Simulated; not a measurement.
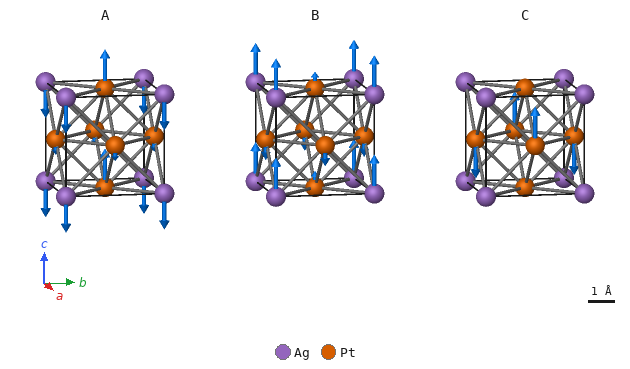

Modes of crystalline AgPt$_{3}$ at 1.02 times its rest volume, space group Pm-3m (No. 221), at the zone centre (one member of each degenerate set). The blue arrows are the displacements of the atoms (eigenvector over the root of the mass), of arbitrary overall length and sign. The picture is a ball-and-stick view of the cell of the calculation, seen slightly off an axis.

These are results of an electronic-structure code, DFT LDA, scalar-relativistic, plane waves, PAW, not measurements.

The frequencies depend somewhat on the k-mesh and the smearing.

> Which are infrared-active and which Raman-active?

A is T₁u, infrared-active by symmetry (126 cm⁻¹). B is T₁u, infrared-active by symmetry (199 cm⁻¹). C is T₂u, silent by symmetry (neither infrared- nor Raman-active) (119 cm⁻¹). The crystal has a centre of inversion, so no mode is both. In a metal the free carriers screen the infrared response.

Timing: the LDA phonon run behind this took 12 min of wall time on one thread of Arm Neoverse V1, with a peak memory of 2.1 GiB. The host was shared, so the time is rough. The program was a development build.
